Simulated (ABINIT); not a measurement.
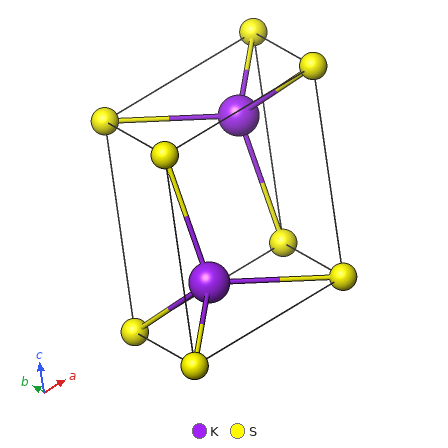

System: K₂S, space group Fm-3m (No. 225). The picture shows the cell.

Starting cell:
```
CELL_PARAMETERS angstrom
0.00000 3.70694 3.70694
3.70694 0.00000 3.70694
3.70694 3.70694 0.00000
ATOMIC_POSITIONS crystal
K 0.25000 0.25000 0.25000
K 0.75000 0.75000 0.75000
S 0.00000 0.00000 0.00000
```

Method: Born effective charges by linear response at the zone centre, in units of the proton charge, Cartesian axes of the given cell; plane-wave DFT, no spin polarisation (ABINIT 10.8.3). Level: LDA.

k mesh 2×2×2; occupations fixed; potentials PseudoDojo NC SR LDA v0.4.1 standard; wave cutoff 734.7 eV; program settings cutoff over hint 0.75.

Describe the result: the mean Born effective charge of each atom. The cases: K 1; K 2; S.

The largest in size is that of S, −1.93 e, and the charges add up to 0.00 e. The charges are isotropic.

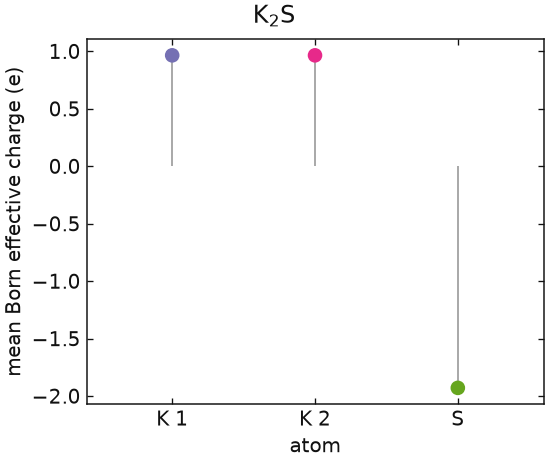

Note: cutoff too low for stress; shifted mesh, misses the zone centre; the cutoff is too low for a sound stress, which is left out.

Run time: the ABINIT run behind this (3 atoms in its input) needed 6.2 min of wall time on one thread of AMD EPYC 7571. The host was shared with other jobs, which can slow a run.
